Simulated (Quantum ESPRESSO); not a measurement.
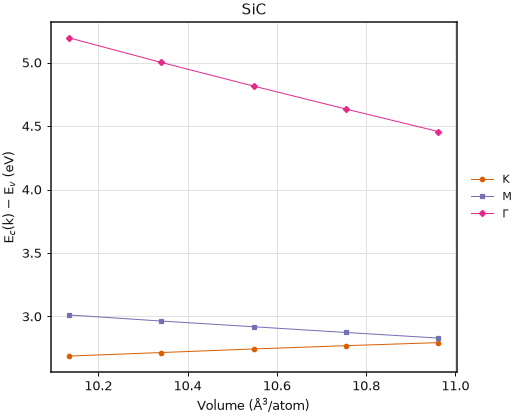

Lowest conduction level at each named k point, counted from the valence-band top at Γ.

System: wurtzite SiC, space group P6_3mc, 4 atoms in the cell. The cell is scaled at fixed shape and fractional positions. At 10.55 Å³/atom, a = 3.096 Å, c = 5.081 Å (hexagonal axes). Computed with Quantum ESPRESSO 7.5: r2SCAN, SG15 PBE 1.2, no spin polarisation, no spin-orbit coupling, 6×6×3 k mesh, 1197 eV cutoff, Fermi-Dirac smearing of 0.05 eV.

Q: How does each level move from 10.13 Å³/atom to 10.96 Å³/atom?

A: K rises by 0.10 eV, M falls by 0.18 eV and Γ falls by 0.74 eV.

Q: What are the deformation potentials dE/d ln V?

A: Straight lines against ln V have slopes of +1.4 eV at K, −2.3 eV at M and −9.4 eV at Γ.

The values:
```csv
volume,K (eV),M (eV),Γ (eV)
10.13 Å³/atom,2.69,3.01,5.20
10.34 Å³/atom,2.72,2.96,5.00
10.55 Å³/atom,2.74,2.92,4.82
10.75 Å³/atom,2.77,2.87,4.63
10.96 Å³/atom,2.79,2.83,4.46
```

The potentials were made for another functional. LDA, GGA and most meta-GGA functionals understate gaps. A mesh with an odd division misses points of the zone boundary, where a smaller gap can lie.

Cost: 5 timed runs behind this (r2SCAN single point; inputs of 4 atoms) took 21 to 24 s of wall time each (median 23 s), on 4 MPI ranks of Intel Xeon 6975P-C (Granite Rapids). Launch command: `OMP_NUM_THREADS=1 mpirun -n 4 pw.x -nk 2 -in pw.in > pw.out`. The hosts were shared, so the times are rough.
